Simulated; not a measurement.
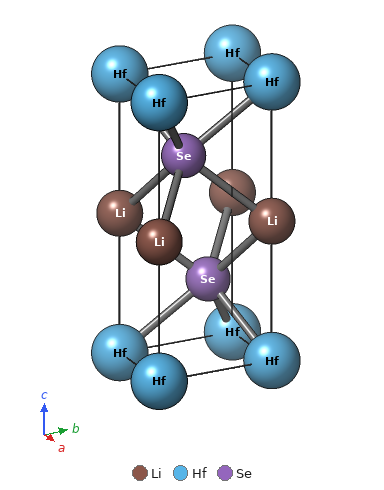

Ball-and-stick drawing of the structure, looking slightly off an axis. The parallelepiped is the conventional unit cell. Cell: a = 3.72 Å, b = 3.72 Å, c = 6.67 Å, α = 90.00°, β = 90.00°, γ = 120.00°.

It goes back to a structure listed in the Materials Project. Earlier steps of the study may have refined or changed the cell and positions. A calculation with the program used it as input.

Notes on the structure:

Answer. Chemical formula LiHfSe₂. Space group: P-3m1 (No. 164). Lattice: primitive hexagonal. Cell content: 1 Li, 1 Hf, 2 Se, that is 1 formula unit. Each Li has six Se in an octahedral arrangement at about 2.7 Å. Each Hf atom is coordinated by six Se in an octahedral arrangement at about 2.7 Å. Each Se atom is coordinated by three Li and three Hf in a distorted trigonal prismatic arrangement (about 2.7 Å to Li, 2.7 Å to Hf). Not all metal-metal contacts are counted. With all bonds counted the structure is a three-dimensional framework. Leaving out the bonds to Li, what remains is HfSe2 layers parallel to (001).

The calculation used an electronic-structure code, DFT PBE, scalar-relativistic, plane waves, PAW, with a kinetic-energy cutoff of 420 eV, k-grid 15×15×6, Gaussian smearing of 0.1 eV, no spin polarisation.

What does the calculation say: metal or gapped?

Answer. A metal: bands cross the Fermi level.

Predict the Bader charges.

Answer. Li +0.88 e; Hf +1.72 e; Se -1.30 e.

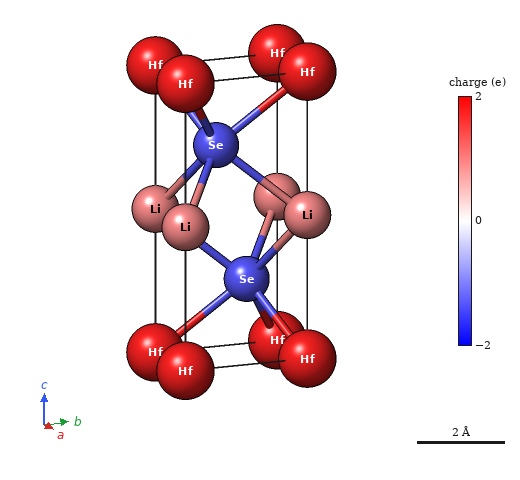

The atoms coloured by those charges. The run's cell of 4 atoms is drawn.

Does the calculation find this structure at rest?

Answer. Yes. All forces vanish to within 0.01 eV/Å. The pressure is 0.0 GPa, close to zero.

Cost: the PBE single point behind this (4 atoms in its input) took 1.7 min of wall time on one thread (processor not recorded). The program was a development build.
